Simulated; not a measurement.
## Run report: AlN, molecular dynamics

System: AlN (2 atoms in the cell).
Method: DFT PBE, scalar-relativistic, plane waves, PAW, no spin polarisation.

The structure derives from a Materials Project entry. It belongs to a series of runs on one base structure; here: input drawn at random. Figures and captions count atoms from 1; the log counts them from 0 in places.

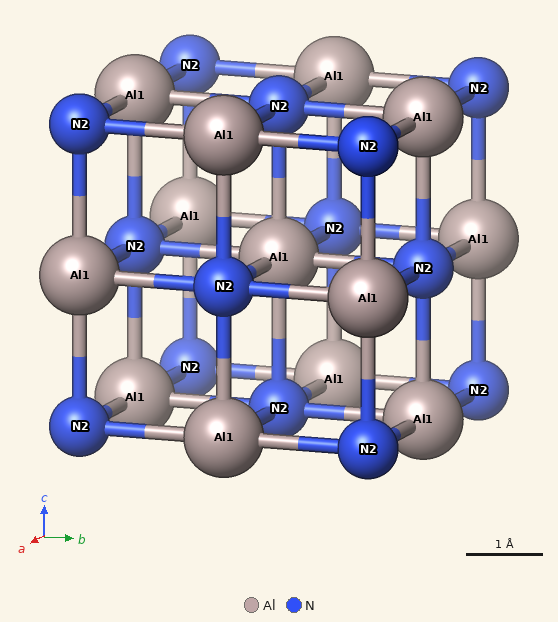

Fig. 1: The structure as given in the input (ball-and-stick view of the cell 4 times as large as that of the calculation, set on its symmetry axes, seen slightly off an axis; atoms are numbered from 1 in the order of the input). Near neighbours in the crystal (not all of them lie inside the picture): Al has 6 N at 2.03 Å; N has 6 Al at 2.03 Å.

## Input file
```yaml
crystal:
  lattice:
    - [0.0, 2.034518, 2.034518]
    - [2.034518, 0.0, 2.034518]
    - [2.034518, 2.034518, 0.0]
  atoms:
    - { symbol: Al, position: [0.5, 0.5, 0.5] }
    - { symbol: "N", position: [0.0, 0.0, 0.0] }
basis:
  ecutwfc: 210
kpoints:
  mp_grid: { grid: [6, 6, 6] }
hamiltonian:
  xc: pbe
scf:
  occupations: { method: gaussian, width: 0.1 }
output:
  forces: true
  stress: true
  eigenvalues: true
md:
  timestep: 2.0
  n_steps: 4
  ensemble: nvt_langevin
  temperature: 300
  initial_velocities: maxwell_boltzmann
  seed: 78
```

Launch command:
```bash
dft run input.yaml --threads 1 --pin off --max-ram 1331MiB --backend cpu --events-out ev --progress --plain --runs-dir out
```

## Log
```
Warning: md: disabling space-group detection — thermal motion breaks the input geometry's symmetry, so no spatial operation reduces the k-mesh or symmetrises the density; time reversal is kept, so that k and −k are solved as one point where they differ and the mesh holds both, and exact exchange and, on two spinor components, a DFT+U term hold to it where the run has them: on two components no moment then forms, and a state that bears one, which a typed moment (crystal.atoms[].spin; refused beside efield: under a hybrid functional) reaches, can lie lower, under hf by electronvolts; crystal.symmetry.detect: false (a key that needs symmetry detection or time reversal refuses this as the deck is read) with time_reversal: false beside it drops time reversal too
Warning: basis.ecutwfc = 210 eV is below the records' recommended 420 eV, and the density's cutoff is lower with it unless basis.ecutrho_ratio is high enough to keep the records' density cutoff: compare with a run at a higher cutoff
Warning: output.stress: scf.convergence.dr2_threshold = 1e-7 eV (the SCF's general default) is looser than the 2e-10 eV advised for a printed stress (1e-10 eV for each atom of the cell: 2). What an SCF threshold leaves in a stress goes as its square root, and in the free energy as the threshold itself, and one threshold admits the most on a small cell: of the crystals measured, under no hybrid functional and no lock of the moments, on runs that ended without the residual-converged pass, on stresses that held no estimate of that error, the worst erred by over 100 MPa in a component at 1e-7 eV an atom and by under 5 at 1e-10. Set scf.convergence.dr2_threshold to 2e-10 eV or tighter. The threshold is an SCF's pass mark: one that does not reach it within its budget of iterations ends unconverged, or closes short of it on a stop that the run arms, and scf.convergence.dr2_threshold's page says what that costs each kind of run
Engine: dft, x86_64-unknown-linux-gnu
Pseudopotentials: kind: paw
Pseudopotential: Al, paw, valence charge 3, recommended cutoff 420 eV (normal), Al.paw
Pseudopotential: N, paw, valence charge 5, recommended cutoff 420 eV (normal), N.paw
Functional definition: PBE
  parameter kappa = 0.804
  parameter beta = 0.06672455060314922
  exchange = pbe_x(kappa = kappa, mu = beta*pi^2/3)
  correlation = pbe_c(beta = beta)
Crystal: 2 atoms, lattice volume = 16.843 Å³
Basis set: ecut = 210 eV, 113 PW (Γ), exchange–correlation on 30×30×30 points (8 copies of the dense FFT grid, shifted against one another)
Bands: 8, of which v1, the nominal top of the filled ones, is band 4 counted from 1 (3 counted from 0)
Symmetry: 1 space group operations
k-points: 112 of 216 (time reversal used)
Non-local potential: Al, projectors of the file, l = 0: 2, l = 1: 2, l = 2: 1
Non-local potential: N, projectors of the file, l = 0: 2, l = 1: 2, l = 2: 1
PAW form: soft (Blöchl's): semilocal exchange-correlation on the pseudo side does not see the compensation charge
PAW one-centre angular grid: Al, 110 points (default); XC on 64 Gauss nodes
PAW one-centre angular grid: N, 110 points (default); XC on 64 Gauss nodes
Initial density: superposition of atomic densities (neutral atoms: chi_scale 0, normalization atom), corrected by the library's trained network
Initial wavefunctions: pseudopotential atomic-orbital guess
Functional: x = pbe(κ = 0.804, μ = 0.2195149727645171), c = pbe(β = 0.06672455060314922)
SCF iter   1: F=—  HF=-921.362413 eV  |F-HF|=—  |Δ(HF+E_count)|=         —  Δρ=6.15e-2  dr2=2.85e-1  ethr=1.77e-3  ⟨swp⟩=5.0  Hψ=5901  notcnv=0
preconditioner: auto → none  [insulator: Δε(μ)=3.632 eV  Ē_g=16.712 eV  σ=0.100 eV  W_gap=1.00  n_scr=0 (ndim 8)  ℏωp=25.6 eV  f_vac=0.000  D(μ)=0.00/eV (n_scr^D=0)  ε∞_Penn≈3.3]
SCF iter   2: F=—  HF=-921.288270 eV  |F-HF|=—  |Δ(HF+E_count)|=   7.41e-2  Δρ=2.53e-2  dr2=3.79e-2  ethr=1.77e-3  ⟨swp⟩=2.8  Hψ=2489  notcnv=0
SCF iter   3: F=—  HF=-921.283344 eV  |F-HF|=—  |Δ(HF+E_count)|=   4.93e-3  Δρ=2.68e-3  dr2=4.25e-4  ethr=4.74e-4  ⟨swp⟩=2.3  Hψ=1742  notcnv=0
SCF iter   4: F=—  HF=-921.283637 eV  |F-HF|=—  |Δ(HF+E_count)|=   2.92e-4  Δρ=1.18e-4  dr2=7.85e-7  ethr=5.31e-6  ⟨swp⟩=1.9  Hψ=1144  notcnv=0
SCF iter   5: F=—  HF=-921.283999 eV  |F-HF|=—  |Δ(HF+E_count)|=   3.63e-4  Δρ=1.36e-5  dr2=1.85e-8  ethr=1.25e-9  ⟨swp⟩=2.7  Hψ=4234  notcnv=0
SCF iter   6: F=-921.283999 eV  HF=-921.283999 eV  |F-HF|=3.41e-11  |Δ(HF+E_count)|=   7.09e-9  Δρ=1.13e-6  dr2=9.55e-11  ethr=2.31e-10  ⟨swp⟩=1.5  Hψ=2700  notcnv=0
SCF 1 converged in 6 iterations: F = -921.283999 eV  dr2 = 9.55e-11
  greatest PAW one-centre occupation: 0.788 electrons in one spin orbital (limit 2), on the N atom at site 1 (counted from 0), in its partial waves of l = 0
md step     0: t =     0.00 fs  T =   150.0 K  F+E_penalty+E_count = -921.28399948 eV  E_kin = 0.038778 eV  P_inst = 17.6334 GPa  (6 SCF iters)
Initial density: handed on by an earlier stage of this run
Initial wavefunctions: those handed on with the density
iter 1 solved again at ethr=1.03e-5 eV; its pass at ethr=3.10e-3 eV (dr2=8.24e-4 eV) is discarded
SCF iter   1: F=—  HF=-921.282005 eV  |F-HF|=—  |Δ(HF+E_count)|=         —  Δρ=3.04e-3  dr2=8.33e-4  ethr=1.03e-5  ⟨swp⟩=1.0  Hψ=6751  notcnv=0
preconditioner: auto → none  [insulator: Δε(μ)=4.070 eV  Ē_g=16.865 eV  σ=0.100 eV  W_gap=1.00  n_scr=0 (ndim 8)  ℏωp=25.6 eV  f_vac=0.000  D(μ)=0.00/eV (n_scr^D=0)  ε∞_Penn≈3.3]
SCF iter   2: F=—  HF=-921.281875 eV  |F-HF|=—  |Δ(HF+E_count)|=   1.30e-4  Δρ=1.46e-3  dr2=1.30e-4  ethr=1.03e-5  ⟨swp⟩=1.0  Hψ=896  notcnv=0
SCF iter   3: F=—  HF=-921.281876 eV  |F-HF|=—  |Δ(HF+E_count)|=   1.20e-6  Δρ=1.68e-4  dr2=1.17e-6  ethr=1.63e-6  ⟨swp⟩=1.0  Hψ=896  notcnv=0
SCF iter   4: F=—  HF=-921.282238 eV  |F-HF|=—  |Δ(HF+E_count)|=   3.62e-4  Δρ=1.74e-5  dr2=2.20e-8  ethr=1.25e-9  ⟨swp⟩=2.6  Hψ=4028  notcnv=0
iter 5 did not close the SCF: its close was put off for the readings that it lacked (scf_convergence_deferred on its scf_iter line)
SCF iter   5: F=-921.282238 eV  HF=-921.282238 eV  |F-HF|=9.41e-11  |Δ(HF+E_count)|=   9.21e-9  Δρ=2.10e-6  dr2=3.95e-10  ethr=2.74e-10  ⟨swp⟩=2.2  Hψ=1330  notcnv=0
SCF iter   6: F=-921.282238 eV  HF=-921.282238 eV  |F-HF|=3.41e-12  |Δ(HF+E_count)|=  2.39e-12  Δρ=4.76e-7  dr2=1.91e-11  ethr=4.94e-12  ⟨swp⟩=1.0  Hψ=2494  notcnv=0
SCF 2 converged in 6 iterations: F = -921.282238 eV  dr2 = 1.91e-11
md step     1: t =     2.00 fs  T =   131.5 K  F+E_penalty+E_count = -921.28223751 eV  E_kin = 0.034002 eV  P_inst = 17.6320 GPa  (6 SCF iters)
iter 1 solved again at ethr=9.17e-6 eV; its pass at ethr=3.10e-3 eV (dr2=7.33e-4 eV) is discarded
SCF iter   1: F=—  HF=-921.277078 eV  |F-HF|=—  |Δ(HF+E_count)|=         —  Δρ=2.86e-3  dr2=7.41e-4  ethr=9.17e-6  ⟨swp⟩=1.0  Hψ=6759  notcnv=0
preconditioner: auto → none  [insulator: Δε(μ)=4.069 eV  Ē_g=16.864 eV  σ=0.100 eV  W_gap=1.00  n_scr=0 (ndim 8)  ℏωp=25.6 eV  f_vac=0.000  D(μ)=0.00/eV (n_scr^D=0)  ε∞_Penn≈3.3]
SCF iter   2: F=—  HF=-921.276961 eV  |F-HF|=—  |Δ(HF+E_count)|=   1.17e-4  Δρ=1.37e-3  dr2=1.15e-4  ethr=9.17e-6  ⟨swp⟩=1.0  Hψ=896  notcnv=0
SCF iter   3: F=—  HF=-921.276962 eV  |F-HF|=—  |Δ(HF+E_count)|=   8.31e-7  Δρ=1.60e-4  dr2=1.06e-6  ethr=1.44e-6  ⟨swp⟩=1.0  Hψ=896  notcnv=0
SCF iter   4: F=—  HF=-921.277319 eV  |F-HF|=—  |Δ(HF+E_count)|=   3.58e-4  Δρ=1.66e-5  dr2=1.84e-8  ethr=1.25e-9  ⟨swp⟩=2.6  Hψ=3940  notcnv=0
iter 5 did not close the SCF: its close was put off for the readings that it lacked (scf_convergence_deferred on its scf_iter line)
SCF iter   5: F=-921.277319 eV  HF=-921.277319 eV  |F-HF|=6.48e-11  |Δ(HF+E_count)|=   8.33e-9  Δρ=1.81e-6  dr2=2.52e-10  ethr=2.30e-10  ⟨swp⟩=2.1  Hψ=1328  notcnv=0
SCF iter   6: F=-921.277319 eV  HF=-921.277319 eV  |F-HF|=2.27e-13  |Δ(HF+E_count)|=  9.64e-11  Δρ=3.94e-7  dr2=1.28e-11  ethr=3.15e-12  ⟨swp⟩=1.0  Hψ=2272  notcnv=0
SCF 3 converged in 6 iterations: F = -921.277319 eV  dr2 = 1.28e-11
md step     2: t =     4.00 fs  T =   126.6 K  F+E_penalty+E_count = -921.27731949 eV  E_kin = 0.032735 eV  P_inst = 17.7046 GPa  (6 SCF iters)
iter 1 solved again at ethr=6.28e-6 eV; its pass at ethr=3.10e-3 eV (dr2=5.02e-4 eV) is discarded
SCF iter   1: F=—  HF=-921.270657 eV  |F-HF|=—  |Δ(HF+E_count)|=         —  Δρ=2.37e-3  dr2=5.08e-4  ethr=6.28e-6  ⟨swp⟩=1.0  Hψ=6686  notcnv=0
preconditioner: auto → none  [insulator: Δε(μ)=4.068 eV  Ē_g=16.864 eV  σ=0.100 eV  W_gap=1.00  n_scr=0 (ndim 8)  ℏωp=25.6 eV  f_vac=0.000  D(μ)=0.00/eV (n_scr^D=0)  ε∞_Penn≈3.3]
SCF iter   2: F=—  HF=-921.270575 eV  |F-HF|=—  |Δ(HF+E_count)|=   8.13e-5  Δρ=1.13e-3  dr2=7.88e-5  ethr=6.28e-6  ⟨swp⟩=1.0  Hψ=898  notcnv=0
SCF iter   3: F=—  HF=-921.270927 eV  |F-HF|=—  |Δ(HF+E_count)|=   3.51e-4  Δρ=1.35e-4  dr2=7.57e-7  ethr=9.85e-7  ⟨swp⟩=1.0  Hψ=896  notcnv=0
iter 4 did not close the SCF: its close was put off for the readings that it lacked (scf_convergence_deferred on its scf_iter line)
SCF iter   4: F=-921.270927 eV  HF=-921.270927 eV  |F-HF|=5.33e-9  |Δ(HF+E_count)|=   3.97e-7  Δρ=1.06e-5  dr2=8.02e-9  ethr=9.46e-9  ⟨swp⟩=1.1  Hψ=919  notcnv=0
iter 5 did not close the SCF: its close was put off for the readings that it lacked (scf_convergence_deferred on its scf_iter line)
SCF iter   5: F=-921.270927 eV  HF=-921.270927 eV  |F-HF|=1.21e-11  |Δ(HF+E_count)|=   6.34e-9  Δρ=8.98e-7  dr2=6.97e-11  ethr=1.00e-10  ⟨swp⟩=2.0  Hψ=1177  notcnv=0
SCF iter   6: F=-921.270927 eV  HF=-921.270927 eV  |F-HF|=2.27e-13  |Δ(HF+E_count)|=  3.75e-12  Δρ=1.98e-7  dr2=2.95e-12  ethr=1.00e-12  ⟨swp⟩=1.1  Hψ=2629  notcnv=0
SCF 4 converged in 6 iterations: F = -921.270927 eV  dr2 = 2.95e-12
md step     3: t =     6.00 fs  T =    73.3 K  F+E_penalty+E_count = -921.27092699 eV  E_kin = 0.018948 eV  P_inst = 17.7221 GPa  (6 SCF iters)
iter 1 solved again at ethr=4.19e-6 eV; its pass at ethr=3.10e-3 eV (dr2=3.35e-4 eV) is discarded
SCF iter   1: F=—  HF=-921.265199 eV  |F-HF|=—  |Δ(HF+E_count)|=         —  Δρ=1.98e-3  dr2=3.38e-4  ethr=4.19e-6  ⟨swp⟩=1.0  Hψ=6579  notcnv=0
preconditioner: auto → none  [insulator: Δε(μ)=4.066 eV  Ē_g=16.863 eV  σ=0.100 eV  W_gap=1.00  n_scr=0 (ndim 8)  ℏωp=25.6 eV  f_vac=0.000  D(μ)=0.00/eV (n_scr^D=0)  ε∞_Penn≈3.3]
SCF iter   2: F=—  HF=-921.265151 eV  |F-HF|=—  |Δ(HF+E_count)|=   4.90e-5  Δρ=9.49e-4  dr2=5.47e-5  ethr=4.19e-6  ⟨swp⟩=1.0  Hψ=896  notcnv=0
SCF iter   3: F=—  HF=-921.265493 eV  |F-HF|=—  |Δ(HF+E_count)|=   3.43e-4  Δρ=1.03e-4  dr2=4.49e-7  ethr=6.83e-7  ⟨swp⟩=1.0  Hψ=896  notcnv=0
iter 4 did not close the SCF: its close was put off for the readings that it lacked (scf_convergence_deferred on its scf_iter line)
SCF iter   4: F=-921.265493 eV  HF=-921.265493 eV  |F-HF|=3.83e-9  |Δ(HF+E_count)|=   2.33e-7  Δρ=9.09e-6  dr2=5.44e-9  ethr=5.61e-9  ⟨swp⟩=1.1  Hψ=921  notcnv=0
iter 5 did not close the SCF: its close was put off for the readings that it lacked (scf_convergence_deferred on its scf_iter line)
SCF iter   5: F=-921.265493 eV  HF=-921.265493 eV  |F-HF|=1.36e-12  |Δ(HF+E_count)|=   4.49e-9  Δρ=7.81e-7  dr2=5.12e-11  ethr=6.80e-11  ⟨swp⟩=2.0  Hψ=1186  notcnv=0
SCF iter   6: F=-921.265493 eV  HF=-921.265493 eV  |F-HF|=6.82e-13  |Δ(HF+E_count)|=  8.87e-12  Δρ=1.76e-7  dr2=2.21e-12  ethr=1.00e-12  ⟨swp⟩=1.1  Hψ=2604  notcnv=0
SCF 5 converged in 6 iterations: F = -921.265493 eV  dr2 = 2.21e-12
md step     4: t =     8.00 fs  T =    77.8 K  F+E_penalty+E_count = -921.26549343 eV  E_kin = 0.020106 eV  P_inst = 17.8190 GPa  (6 SCF iters)
```

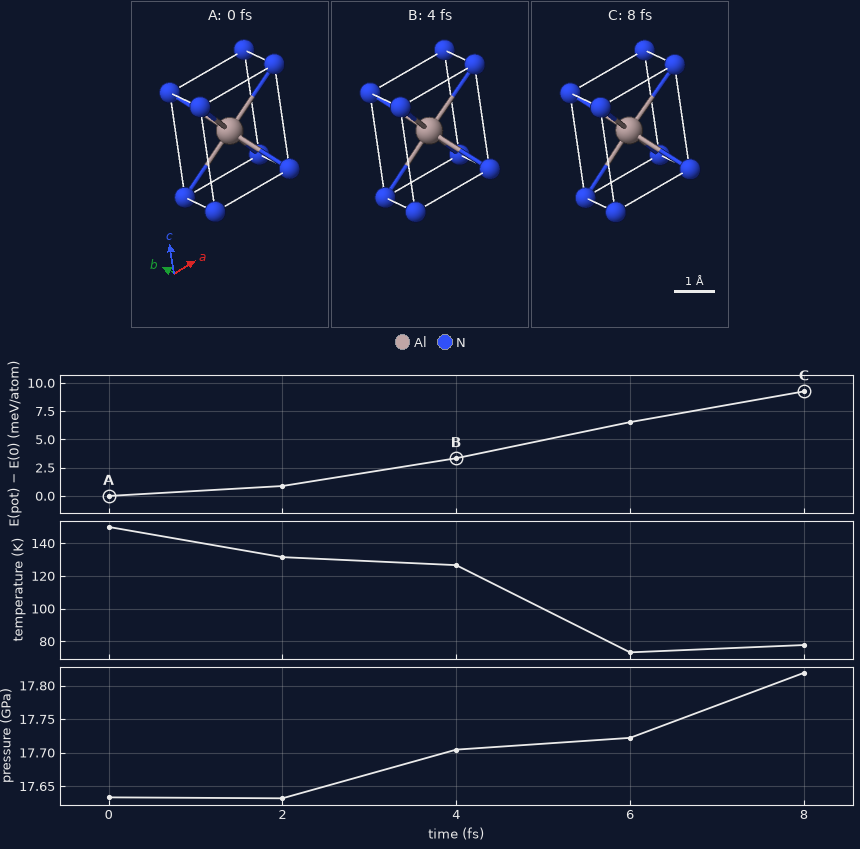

Fig. 2: Frames of the molecular dynamics (ball-and-stick, reduced simulation cell, seen slightly off an axis) above the curves, on which the letters mark them. The trajectory kept here has 5 frames over 8 fs. The temperature starts at 150 K, ranges from 73 to 150 K and averages 93 K over the second half. The potential energy ends 9.3 meV/atom above its first value. With the common drift removed, the root-mean-square displacement is 0.03 Å.

```
SCF converged after 6 iterations
Free energy (F): -921.265493 eV
Harris-Foulkes:  -921.265493 eV  (|F-HF|=6.82e-13)
Internal energy: -921.265493 eV  (E = F + TS)
E sigma→0 (E₀):  -921.265493 eV
Fermi energy:    13.364678 eV
--- Per-component energies (eV) ---
  E_band       = 37.358863
  E_kinetic    = 166.357732
  E_local      = -164.929467  (includes V_loc(G=0)·N_el)
  E_nonlocal   = 47.952310
  E_hartree    = 60.208831
  E_xc         = -105.034532
  E_vxc        = -112.280243  (∫ρ·V_xc dr)
  E_paw        = -592.236038  (= ΣΔE_a)
  E_vpaw       = -20.161020  (= ΣTr[D̂ρ^β])
  E_aug_tail   = 0.001880  (compensation charges beyond the density's cutoff)
  E_ewald      = -333.586209
  E_smearing   = -0.000000  (= −TS)
  E_closure    = 0.000000  (closes the sum)
  Σ components = -921.265493   (vs F -921.265493, Δ=0.00e0)
--- Forces (eV/Å), atoms counted from 1 ---
  atom   1  Al    -0.60873636    -0.06380367    -0.23394055
  atom   2  N      0.60872050     0.06380685     0.23393448
  max |Σ_I F_I| component: 1.59e-5 eV/Å
--- Stress (GPa, compression-positive) ---
       18.528608      -0.043299      -0.158642
       -0.043299      17.177963      -0.016708
       -0.158641      -0.016708      17.367943
  P = ⅓ Tr σ = 17.6915 GPa (176.915 kbar)
--- Band table (eV; the first three rows and the last of 112) ---
  k-point 0: bands = ["-6.6575", "11.3238", "11.3319", "11.3329", "15.9726", "23.0803", "23.0904", "23.0964"]
  k-point 1: bands = ["-6.1087", "8.5510", "10.8049", "10.8132", "17.3109", "21.6794", "23.6696", "23.6812"]
  k-point 2: bands = ["-4.6690", "4.8969", "10.3026", "10.3110", "17.2967", "22.7391", "22.8022", "23.3936"]
  k-point 111: bands = ["-3.5604", "2.8803", "9.9961", "10.0053", "16.9510", "22.1316", "22.1414", "24.5523"]
--- MD trajectory: 4 steps, t = 0.0 → 8.0 fs ---
  final state: T = 77.8 K   F+E_penalty+E_count = -921.26549343 eV   E_kin = 0.020106 eV
```

## File md.tsv
```
# step	time_fs	lagrangian_ev	e_kin_ev	conserved_ev	temperature_k	n_scf	instantaneous_pressure_gpa	pulay_correction_pressure_gpa	volume_ang3	basis_selection	selection_volumetric_strain	selection_max_deviatoric_strain	pulay_correction_read	pulay_correction_kernel_widenings	a_ang	b_ang	c_ang	alpha_deg	beta_deg	gamma_deg	quantum_kinetic_energy_ev	gyration_radius_ang	target_temperature_k	e_deformation_potential
0	0.000000	-9.2128399948e2	3.8777999680e-2	nan	150.0000	6	1.7633419016e1	9.0587969808e1	nan	nan	nan	nan	nan	nan	nan	nan	nan	nan	nan	nan	nan	nan	nan	0.0000000000e0
1	2.000000	-9.2128223751e2	3.4001547255e-2	nan	131.5239	6	1.7632006154e1	9.0584110118e1	nan	nan	nan	nan	nan	nan	nan	nan	nan	nan	nan	nan	nan	nan	nan	0.0000000000e0
2	4.000000	-9.2127731949e2	3.2735137490e-2	nan	126.6252	6	1.7704561905e1	9.0573395257e1	nan	nan	nan	nan	nan	nan	nan	nan	nan	nan	nan	nan	nan	nan	nan	0.0000000000e0
3	6.000000	-9.2127092699e2	1.8947805811e-2	nan	73.2934	6	1.7722107630e1	9.0559170924e1	nan	nan	nan	nan	nan	nan	nan	nan	nan	nan	nan	nan	nan	nan	nan	0.0000000000e0
4	8.000000	-9.2126549343e2	2.0105774861e-2	nan	77.7726	6	1.7819009175e1	9.0547240277e1	nan	nan	nan	nan	nan	nan	nan	nan	nan	nan	nan	nan	nan	nan	nan	0.0000000000e0
```

## Trajectory as extended XYZ (Å, eV, eV/Å), 5 frames, from step=0 to step=4
```
2
Lattice="0.0000 2.0345 2.0345 2.0345 0.0000 2.0345 2.0345 2.0345 0.0000" Properties=species:S:1:pos:R:3:forces:R:3 step=0 time_fs=0.0 energy=-921.28400 temperature=150.0 pressure_GPa=17.63
Al    2.0345    2.0345    2.0345    0.0000   0.0000   0.0000
N     0.0000    0.0000    0.0000    0.0000   0.0000   0.0000
2
Lattice="0.0000 2.0345 2.0345 2.0345 0.0000 2.0345 2.0345 2.0345 0.0000" Properties=species:S:1:pos:R:3:forces:R:3 step=1 time_fs=2.0 energy=-921.28224 temperature=131.5 pressure_GPa=17.63
Al    2.0402    2.0330    2.0361   -0.1874   0.0285  -0.0706
N    -0.0105    0.0010   -0.0045    0.1874  -0.0285   0.0706
2
Lattice="0.0000 2.0345 2.0345 2.0345 0.0000 2.0345 2.0345 2.0345 0.0000" Properties=species:S:1:pos:R:3:forces:R:3 step=2 time_fs=4.0 energy=-921.27732 temperature=126.6 pressure_GPa=17.70
Al    2.0461    2.0322    2.0373   -0.3738   0.0259  -0.1215
N    -0.0206   -0.0001   -0.0077    0.3738  -0.0259   0.1215
2
Lattice="0.0000 2.0345 2.0345 2.0345 0.0000 2.0345 2.0345 2.0345 0.0000" Properties=species:S:1:pos:R:3:forces:R:3 step=3 time_fs=6.0 energy=-921.27093 temperature=73.3 pressure_GPa=17.72
Al    2.0513    2.0319    2.0390   -0.5254  -0.0082  -0.1660
N    -0.0285   -0.0034   -0.0099    0.5254   0.0082   0.1660
2
Lattice="0.0000 2.0345 2.0345 2.0345 0.0000 2.0345 2.0345 2.0345 0.0000" Properties=species:S:1:pos:R:3:forces:R:3 step=4 time_fs=8.0 energy=-921.26549 temperature=77.8 pressure_GPa=17.82
Al    2.0547    2.0309    2.0423   -0.6087  -0.0638  -0.2339
N    -0.0323   -0.0092   -0.0125    0.6087   0.0638   0.2339
```

## Results in brief

- outcome: finished
- mean temperature over the second half: 93 K
- trajectory: 4 steps, 8 fs
- ensemble: nvt_langevin
- temperature in the input: 300 K
- time step: 2.0 fs
- space group of the start (tolerance 0.01 Å): Fm-3m (225)
- electrons treated: 8
- potential energy (free energy of the electrons) (last step): −921.2655 eV
- Fermi energy (last step): 13.365 eV
- gap on the k-point mesh (last step): 4.06 eV
- pressure (without the kinetic term) (last step): 17.69 GPa
- largest force (length of the vector) (last step): 0.655 eV/Å
- hardware: 1 thread of an x86-64 CPU, shared host
- wall time: 19 s (CPU time 12 s; the host was busy)
- peak memory: 0.28 GiB

## Notes

Warnings of the run: the cutoff is below the recommended one; the SCF threshold is looser than advised for the printed stress. So short a trajectory is not equilibrated. The logged temperature at the start can lie below the typed one, since it is counted over all degrees of freedom.
